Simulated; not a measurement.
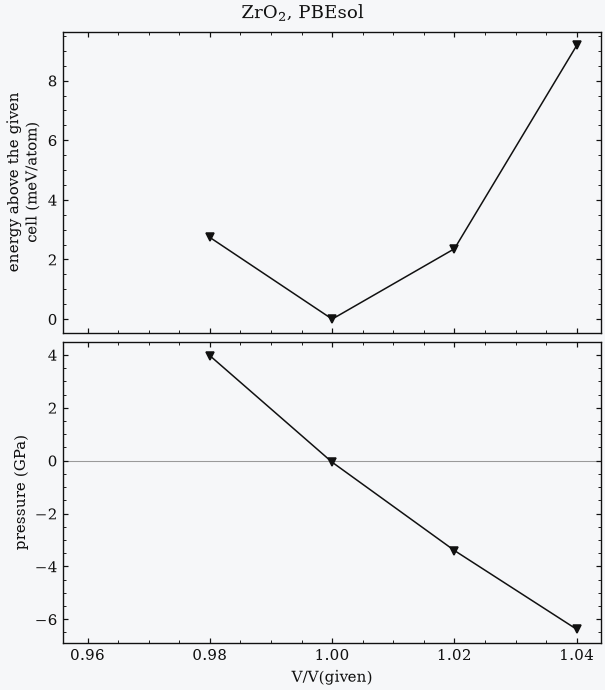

The figure shows the energy above the given cell and pressure against V/V(given) for ZrO₂, space group P4_2/nmc (No. 137).

Cell as given: a = 3.585 Å, b = 3.585 Å, c = 5.176 Å, α = 90.00°, β = 90.00°, γ = 90.00°; 6 atoms.

How it was computed, with an electronic-structure code: plane-wave density functional theory, PAW datasets, Gaussian smearing 0.05 eV: equation of state, the given zero-pressure cell scaled in volume with shape and atoms relaxed (as far as symmetry leaves them free). Level: PBEsol, no spin polarisation. The state reached is without moments.

exact exchange fraction 0; fraction rule fixed; exchange screening 0 1/Å; wave cutoff 420 eV; k mesh 6×6×6.

V(given) is 11.08 Å³/atom.

The point at V/V(given) 0.96 is left out of the plot. What does the calculation give there?

```json
{"V/V(given)": "0.96", "energy above the given cell (meV/atom)": "11.24", "pressure (GPa)": "8.48"}
```

Cost: 5 of the runs behind this (PBEsol fixed-volume relaxation; inputs of 6 atoms) took 4.2 to 8 s of wall time each (median 7.3 s), on 4 threads of Arm Neoverse V1. The hosts were shared, and the program was a development build.
